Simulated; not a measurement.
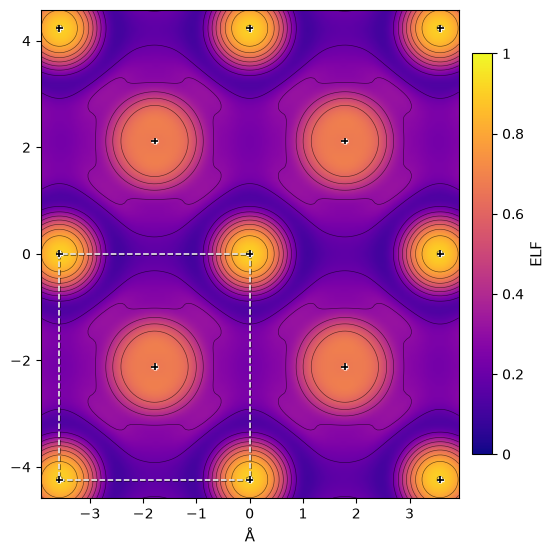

The electron localisation function on a plane through atoms (crosses mark nuclei in the plane).

Method: DFT PBE, scalar-relativistic, plane waves, PAW.

Candidates:
A. MnPt, a = 3.00 Å, b = 3.00 Å, c = 3.57 Å, α = 90.00°, β = 90.00°, γ = 90.00°. Space group P4/mmm; changed on purpose from its base cell (volume × 1.06, shape and atoms relaxed); computed pressure about −9 GPa in this cell; spin-polarised.
B. AgCl, a = 5.38 Å, b = 5.38 Å, c = 5.38 Å, α = 90.00°, β = 90.00°, γ = 90.00°. Space group Fm-3m; changed on purpose from its base cell (volume × 0.88); computed pressure about 8 GPa in this cell.
C. GaIr, a = 3.06 Å, b = 3.06 Å, c = 3.06 Å, α = 90.00°, β = 90.00°, γ = 90.00°. Space group Pm-3m; computed without spin polarisation.

Q: Which candidate gave the map?

A: Candidate A: MnPt on the (11̄0) plane of the conventional cell, which holds Mn and Pt. Mn–Pt (2.77 Å): the ELF is about 0.30 at the midpoint.

Wall times with 2 atoms in the input: PBE single point, 1.8 s; PBE cell relaxation, 19 s; PBE fixed-volume relaxation, 61 s. They ran on one thread (processor not recorded). The times give a sense of scale, and aren't a controlled comparison. The program was a development build.
